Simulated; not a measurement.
System: Ni3Se2.

Space group R32; not relaxed (largest force 0.5 eV/Å); spin-polarised.

The calculation's input:

```
crystal:
  lattice:
    - [3.015090797, 1.7407634833, 2.4200351199]
    - [-3.015090797, 1.7407634833, 2.4200351199]
    - [0.0, -3.4815269665, 2.4200351199]
  atoms:
    - { symbol: Ni, position: [0.5, 0.25, 0.75], spin: 2.0 }
    - { symbol: Ni, position: [0.75, 0.5, 0.25], spin: 2.0 }
    - { symbol: Ni, position: [0.25, 0.75, 0.5], spin: 2.0 }
    - { symbol: Se, position: [0.25, 0.25, 0.25] }
    - { symbol: Se, position: [0.75, 0.75, 0.75] }
magnetization:
  spin_polarized: true
basis:
  ecutwfc: 500
  fft_grid_basis: typed
kpoints:
  mp_grid: { grid: [6, 6, 6] }
hamiltonian:
  xc: pbe
scf:
  occupations: { method: gaussian, width: 0.05 }
output:
  forces: true
  stress: true
  eigenvalues: true
  bader: true
  write_density: true
  volumetric_format: npy
  populations: true
  elf: true
```

Launched as:

```sh
dft run input.yaml --threads 2 --pin off --max-ram 4096MiB --backend cpu --events-out ev --progress --plain --runs-dir out
```

The picture shows the conventional cell (a = 6.03 Å, b = 6.03 Å, c = 7.26 Å, α = 90.00°, β = 90.00°, γ = 120.00°).

The calculation used an electronic-structure code, DFT PBE, scalar-relativistic, plane waves, PAW.

How does the converged density differ from a superposition of free atoms?

Answer. Ni–Se (2.36 Å): Δρ is +0.05 e/Å³ at the midpoint.
- Ni–Ni (2.57 Å): Δρ is +0.015 e/Å³ at the midpoint.
- Over the whole cell, outside the masked cores, the largest gain, 0.07 e/Å³, lies 1.0 Å from a selenium nucleus and 1.4 Å from a nickel one, and the largest loss lies at the edge of the masked core of Se.
- The rearranged charge, half the integral of |Δρ|, is about 0.17 e an atom.
- Bader charges: Ni +0.24 and Se −0.36 e.

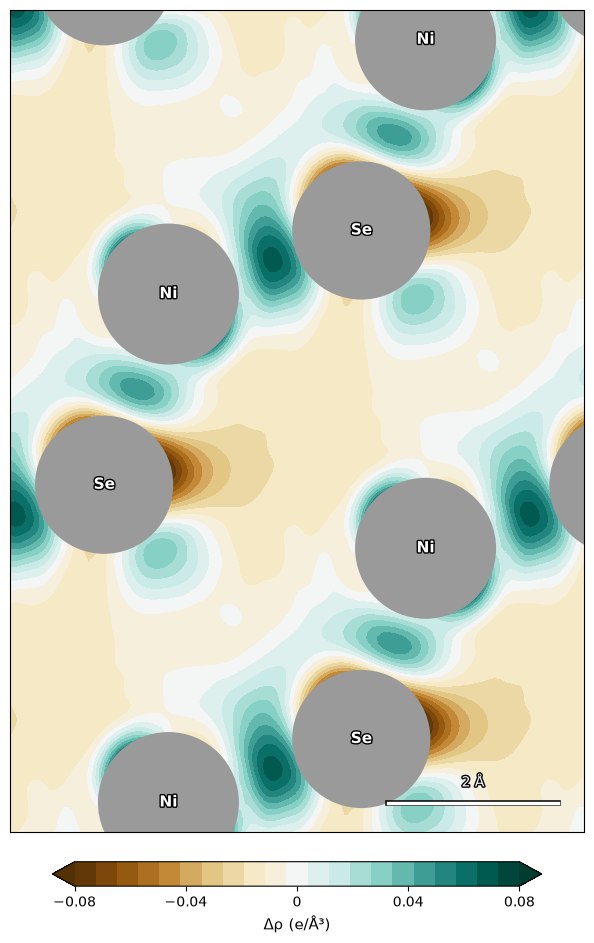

Computed deformation density: a map on the (011̄) plane of the conventional cell, with grey discs over the atomic cores.

Cores are masked to 0.8 Å (Ni) and 0.8 Å (Se).

In a PAW calculation such maps are meaningful between the atoms, not at the nuclei.

Cost of the run: 60 s on 2 threads of AMD EPYC 7R43 64-Core Processor (Zen 3), with other jobs on the host, peak memory 0.54 GiB.
